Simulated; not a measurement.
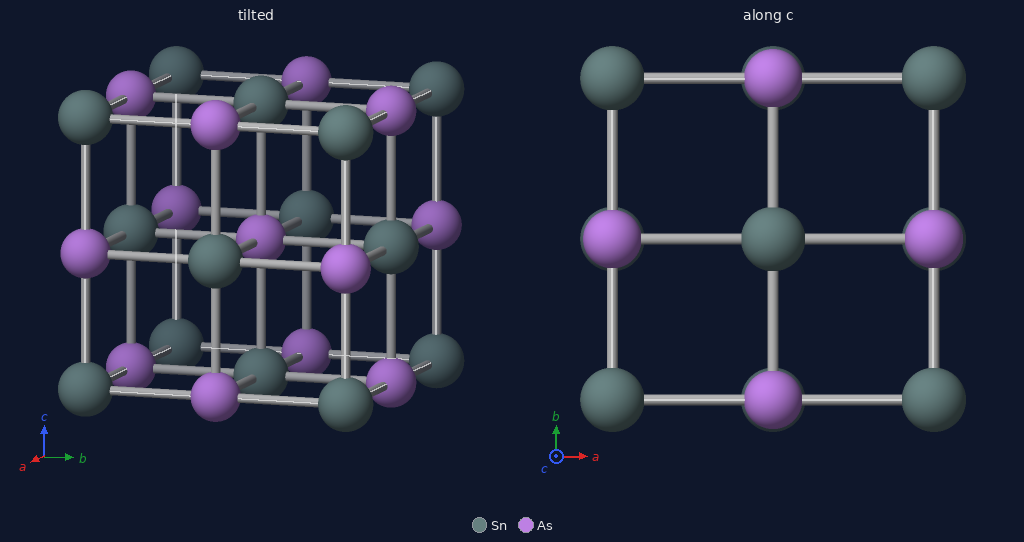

A ball-and-stick rendering, viewed slightly off an axis and along the c axis. Thin lines show the conventional unit cell, with boundary atoms drawn in all their periodic places. Cell: a = 5.80 Å, b = 5.80 Å, c = 5.80 Å, α = 90.00°, β = 90.00°, γ = 90.00°.

Origin of the cell: a structure as deposited in the Crystallography Open Database. Earlier steps of the study, as a rule a relaxation of our own, may have changed the cell and positions, so they can lie some per cent off the listed ones. It went into a calculation with the program.

Question: In words:

Answer: The structure is one of SnAs. Symmetry: Fm-3m (No. 225), face-centred cubic lattice. In terms of structure types, this is rock salt (NaCl type). It has 8 atoms to the cell (4 Sn, 4 As). Sn is coordinated by six As in an octahedral arrangement at about 2.9 Å. Each As atom has six Sn in an octahedral arrangement at about 2.9 Å around it. The bonds build a three-dimensional framework.

Results below were computed with DFT PBE, scalar-relativistic, plane waves, PAW; the settings were a cutoff energy of 420 eV, k-points about 0.12 Å⁻¹ apart, Gaussian smearing of 0.1 eV, no spin polarisation.

Question: Metal or not?

Answer: No gap: in this calculation bands cross the Fermi level.

Question: What charge does Bader's analysis assign to each element?

Answer: Sn +0.66 e; As -0.66 e.

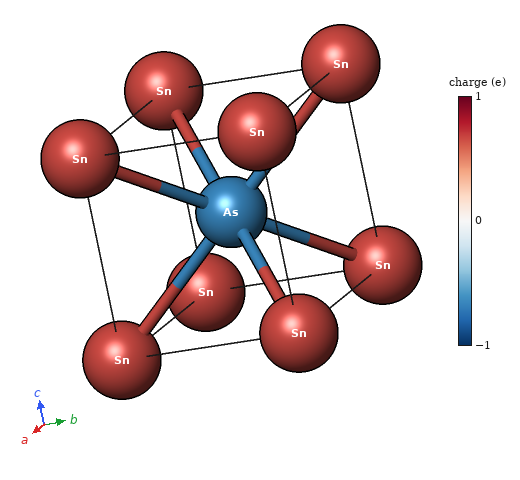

The atoms coloured by those charges. The run's cell of 2 atoms is drawn, so axes and origin can differ from the first picture.

Question: Can this geometry be taken as optimised?

Answer: Yes. All forces vanish to within 0.01 eV/Å. The pressure is 0.0 GPa, close to zero.

A run of the PBE single point behind this (2 atoms in its input) took 25 s of wall time on one thread of Arm Neoverse V2, with a peak memory of 0.44 GiB. Launch command: `dft run input.yaml --threads 1 --pin off --max-ram 2560MiB --backend cpu --events-out ev --progress --plain --runs-dir out`. The host was shared, so the time is rough. The program was a development build.
